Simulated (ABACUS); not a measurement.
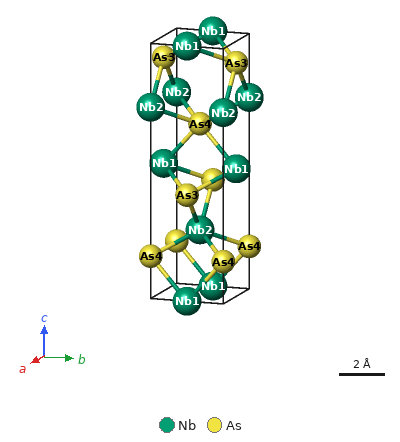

Figure 1. The input geometry (ball-and-stick view of the cell 2 times as large as that of the calculation, set on its symmetry axes, seen slightly off an axis; atoms are numbered from 1 in the order of the input). An atom can appear more than once, as a periodic image.

Run report: NbAs, band-structure run (part 1 of 2)

System: NbAs (I4₁md, 4 atoms in the cell).
Method: Kohn-Sham DFT of a periodic cell, PBE, PseudoDojo NC SR 0.4.1 PBE standard, no spin polarisation (ABACUS 3.10.1).

The structure derives from an entry of the Crystallography Open Database. It belongs to a series of runs on one base structure; here: bands on the converged density.

### The program's output
```
ABACUS v3.10.1

               Atomic-orbital Based Ab-initio Computation at UStc

 ------------------------------------------------------------------------------------

 READING GENERAL INFORMATION
                           global_out_dir = OUT.NbAs/
                           global_in_card = INPUT
                               pseudo_dir = ./
                              orbital_dir = ./
                                    DSIZE = 4
                                    GSIZE = 1

 READING UNITCELL INFORMATION
                                    ntype = 2
                  lattice constant (Bohr) = 1.88973
              lattice constant (Angstrom) = 1

 READING ATOM TYPE 1
                               atom label = Nb
                      L=0, number of zeta = 4
                      L=1, number of zeta = 3
                      L=2, number of zeta = 3
                      L=3, number of zeta = 1
             number of atom for this type = 2

 READING ATOM TYPE 2
                               atom label = As
                      L=0, number of zeta = 3
                      L=1, number of zeta = 3
                      L=2, number of zeta = 3
                      L=3, number of zeta = 1
             number of atom for this type = 2

                        TOTAL ATOM NUMBER = 4
DIRECT COORDINATES
    atom                   x                   y                   z     mag                  vx                  vy                  vz
taud_Nb1            0.5000000000        0.0000000000        0.5000000000  0.0000        0.0000000000        0.0000000000        0.0000000000
taud_Nb2            0.7500000000        0.7500000000        0.0000000000  0.0000        0.0000000000        0.0000000000        0.0000000000
taud_As1            0.9160000000        0.4160000000        0.5000000000  0.0000        0.0000000000        0.0000000000        0.0000000000
taud_As2            0.1660000000        0.1660000000        0.0000000000  0.0000        0.0000000000        0.0000000000        0.0000000000

                          Volume (Bohr^3) = 469.543
                             Volume (A^3) = 69.579

 Lattice vectors: (Cartesian coordinate: in unit of a_0)
             -1.72585            +1.72585               +5.84
             +1.72585            -1.72585               +5.84
             +1.72585            +1.72585               -5.84
 Reciprocal vectors: (Cartesian coordinate: in unit of 2 pi/a_0)
                   +0           +0.289712          +0.0856164
            +0.289712                  +0          +0.0856164
            +0.289712           +0.289712                  +0
 The esolver type has been set to : ksdft_lcao

                PAO radial cut off (Bohr) = 7

 Read in pseudopotential file is Nb.upf
                     pseudopotential type = NC
          exchange-correlation functional = PBE
                 nonlocal core correction = 1
                        valence electrons = 13
                                     lmax = 2
                           number of zeta = 4
                     number of projectors = 6
                           L of projector = 0
                           L of projector = 0
                           L of projector = 1
                           L of projector = 1
                           L of projector = 2
                           L of projector = 2
                PAO radial cut off (Bohr) = 7

 Read in pseudopotential file is As.upf
                     pseudopotential type = NC
          exchange-correlation functional = PBE
                 nonlocal core correction = 1
                        valence electrons = 15
                                     lmax = 2
                           number of zeta = 3
                     number of projectors = 6
                           L of projector = 0
                           L of projector = 0
                           L of projector = 1
                           L of projector = 1
                           L of projector = 2
                           L of projector = 2
     initial pseudo atomic orbital number = 38

 SETUP THE ELECTRONS NUMBER
            electron number of element Nb = 13
      total electron number of element Nb = 26
            electron number of element As = 15
      total electron number of element As = 30
            AUTOSET number of electrons:  = 56
                           occupied bands = 28
                                   NLOCAL = 138
                                   NBANDS = 40
                                   NBANDS = 40
                                   NLOCAL = 138

%%%%%%%%%%%%%%%%%%%%%%%%%%%%%%%%%%%%%%%%%%%%%%%%%%%%%%%%%%%%%%%%%%%%%%%%%%%%%%%%%%%%%%%%%%%%%%%%%%%%%%%%%%
 Warning: the number of valence electrons in pseudopotential > 5 for Nb: [Kr] 4d4 5s1
 Warning: the number of valence electrons in pseudopotential > 5 for As: [Ar] 3d10 4s2 4p3
 Pseudopotentials with additional electrons can yield (more) accurate outcomes, but may be less efficient.
 If you're confident that your chosen pseudopotential is appropriate, you can safely ignore this warning.
%%%%%%%%%%%%%%%%%%%%%%%%%%%%%%%%%%%%%%%%%%%%%%%%%%%%%%%%%%%%%%%%%%%%%%%%%%%%%%%%%%%%%%%%%%%%%%%%%%%%%%%%%%

 SETUP THE PLANE WAVE BASIS
 energy cutoff for charge/potential (unit:Ry) = 400
            fft grid for charge/potential = [ 80, 80, 80 ]
                        fft grid division = [ 4, 4, 4 ]
        big fft grid for charge/potential = [ 20, 20, 20 ]
                                     nbxx = 2000
                                     nrxx = 128000

 SETUP PLANE WAVES FOR CHARGE/POTENTIAL
                    number of plane waves = 63439
                         number of sticks = 3247

 PARALLEL PW FOR CHARGE/POTENTIAL
     PROC   COLUMNS(POT)             PW
        1            812          15860
        2            812          15860
        3            812          15860
        4            811          15859
 --------------- sum -------------------
        4           3247          63439
                            number of |g| = 3322
                                  max |g| = 36.149
                                  min |g| = 0.0293207

----------- Double Check Mixing Parameters Begin ------------
mixing_type: broyden
mixing_beta: 0.7
mixing_gg0: 1
mixing_gg0_min: 0.1
mixing_ndim: 8
----------- Double Check Mixing Parameters End ------------

 SETUP K-POINTS
                                    nspin = 1
                                   nkstot = 112
K-POINTS DIRECT COORDINATES
 KPOINTS    DIRECT_X    DIRECT_Y    DIRECT_Z  WEIGHT
       1  0.00000000  0.00000000  0.00000000  1.0000
       2 -0.05000000  0.05000000  0.00000000  1.0000
       3 -0.10000000  0.10000000  0.00000000  1.0000
       4 -0.15000000  0.15000000  0.00000000  1.0000
       5 -0.20000000  0.20000000  0.00000000  1.0000
       6 -0.25000000  0.25000000  0.00000000  1.0000
       7 -0.30000000  0.30000000  0.00000000  1.0000
       8 -0.35000000  0.35000000  0.00000000  1.0000
       9 -0.40000000  0.40000000  0.00000000  1.0000
      10 -0.45000000  0.45000000  0.00000000  1.0000
      11 -0.50000000  0.50000000  0.00000000  1.0000
      12 -0.50000000  0.50000000 -0.00436667  1.0000
      13 -0.50000000  0.50000000 -0.00873334  1.0000
      14 -0.50000000  0.50000000 -0.01310001  1.0000
      15 -0.50000000  0.50000000 -0.01746668  1.0000
      16 -0.50000000  0.50000000 -0.02183335  1.0000
      17 -0.50000000  0.50000000 -0.02620002  1.0000
      18 -0.50000000  0.50000000 -0.03056669  1.0000
      19 -0.50000000  0.50000000 -0.03493336  1.0000
      20 -0.50000000  0.50000000 -0.03930003  1.0000
      21 -0.50000000  0.50000000 -0.04366670  1.0000
      22 -0.47718333  0.47718333 -0.06648337  1.0000
      23 -0.45436667  0.45436667 -0.08930003  1.0000
      24 -0.43155000  0.43155000 -0.11211669  1.0000
      25 -0.40873334  0.40873334 -0.13493336  1.0000
      26 -0.38591667  0.38591667 -0.15775002  1.0000
      27 -0.36310001  0.36310001 -0.18056669  1.0000
      28 -0.34028335  0.34028335 -0.20338335  1.0000
      29 -0.31746668  0.31746668 -0.22620002  1.0000
      30 -0.29465001  0.29465001 -0.24901668  1.0000
[... 82 further k points ...]

           k-point number in this process = 112
       minimum distributed K point number = 112

[... K-POINTS CARTESIAN COORDINATES: 112 rows ...]

[... K-POINTS DIRECT COORDINATES: 112 rows ...]

 SETUP PLANE WAVES FOR WAVE FUNCTIONS
     energy cutoff for wavefunc (unit:Ry) = 100
              fft grid for wave functions = [ 80, 80, 80 ]
                    number of plane waves = 9661
                         number of sticks = 923

 PARALLEL PW FOR WAVE FUNCTIONS
     PROC   COLUMNS(POT)             PW
        1            231           2416
        2            230           2415
        3            231           2415
        4            231           2415
 --------------- sum -------------------
        4            923           9661

 SET NONLOCAL PSEUDOPOTENTIAL PROJECTORS
 SET NONLOCAL PSEUDOPOTENTIAL PROJECTORS
 max number of nonlocal projetors among all species is 6

 -------------------------------------------
 NONSELF-CONSISTENT
 -------------------------------------------

 SETUP SEARCHING RADIUS FOR PROGRAM TO SEARCH ADJACENT ATOMS
                  longest orb rcut (Bohr) = 7
   longest nonlocal projector rcut (Bohr) = 1.82
                     search radius (Bohr) = 17.6
              searching radius is (Bohr)) = 17.6
         searching radius unit is (Bohr)) = 1.89
                         PeriodicBoundary = 1
                        Radius(unit:lat0) = 9.34
                                   glayer = [ 4, 4, 5 ]
                             glayer_minus = [ 3, 3, 4 ]

Find the coordinate range of the input atom(unit:lat0).
                                  min_tau = [ -17.3, -17.3, -58.4 ]
                                  max_tau = [ 17.3, 19, 67.2 ]
                                BoxNumber = [ 7, 7, 9 ]

 SETUP EXTENDED REAL SPACE GRID FOR GRID INTEGRATION
                          real space grid = [ 80, 80, 80 ]
                 big cell numbers in grid = [ 20, 20, 20 ]
             meshcell numbers in big cell = [ 4, 4, 4 ]
                        extended fft grid = [ 23, 23, 31 ]
                dimension of extened grid = [ 67, 67, 83 ]
                            UnitCellTotal = 125
              Atom number in sub-FFT-grid = 4
    Local orbitals number in sub-FFT-grid = 138
                                ParaV.nnr = 136883
                                 init_chg = file
 try to read charge from file
 Read in the charge density: OUT.NbAs//NbAs-CHARGE-DENSITY.restart

 LCAO ALGORITHM --------------- ION=   1  ELEC=   1--------------------------------
[... levels at 112 k points of this process ...]

 Density error is 0.00000000000
----------------------------------------------------------
     Energy           Rydberg                 eV
----------------------------------------------------------
 E_KohnSham     -673.6066853473      -9164.8891316162
 E_KS(sigma->0) -673.6062010130      -9164.8825419100
 E_Harris       -673.6066853473      -9164.8891316162
 E_band         -34.6486067442       -471.4184794817
 E_one_elec     -210.0974154982      -2858.5219858493
 E_Hartree      139.7565611455       1901.4855644642
 E_xc           -147.5547518005      -2007.5853914622
 E_Ewald        -455.7101105255      -6200.2541393563
 E_entropy(-TS) -0.0009686686        -0.0131794125
 E_descf        0.0000000000         0.0000000000
 E_exx          0.0000000000         0.0000000000
 E_Fermi        1.2199014095         16.5976101678
----------------------------------------------------------

 charge density convergence is achieved
 final etot is -9164.8891316 eV
 EFERMI = 16.597610168 eV
```

The ABACUS run behind this: 4 atoms in its input, one SCF iteration, on 4 MPI ranks of Intel Xeon 6975P-C (Granite Rapids). Launch command: `OMP_NUM_THREADS=1 mpirun -np 4 abacus > log`.
